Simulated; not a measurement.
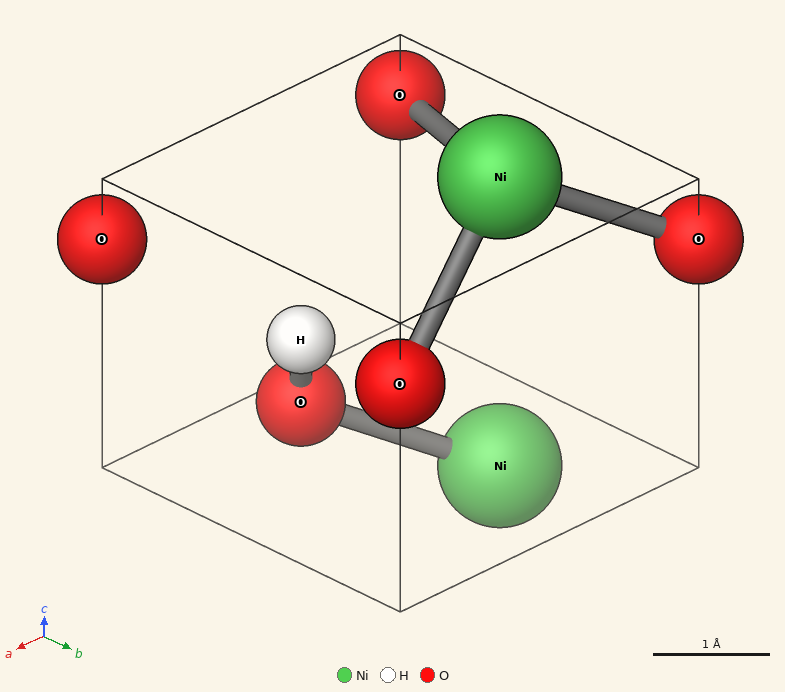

Drawn in the ball-and-stick manner and seen along [111]. One conventional unit cell is outlined, and atoms on its boundary appear in each equivalent place.

The box has a = 2.98 Å, b = 2.98 Å, c = 4.58 Å, α = 90.00°, β = 90.00°, γ = 120.00°.

**What is the chemical formula?**

NiHO2. The cell holds 1 Ni, 1 H, 2 O, counting shared atoms by their share.

**What are the neighbours of H?**

One O at about 1.0 Å.

**Does the bonding give isolated units, chains, sheets or a framework?**

The contacts within bonding distance build NiHO2 layers parallel to (001).

Its origin is a structure listed in the Materials Project. Earlier steps of the study may have refined or changed the cell and positions. It was run through an electronic-structure code as a DFT input.

At this level of theory the cell isn't at rest (stretched, at -5 GPa and forces up to 0.9 eV/Å), so its distances can differ from those at equilibrium, the more so the softer the solid.

Time and hardware: the PBE single point behind this (8 atoms in its input) took 89 s on one thread of Arm Neoverse V2, with a peak memory of 0.73 GiB. The host was shared, and the program was a development build.
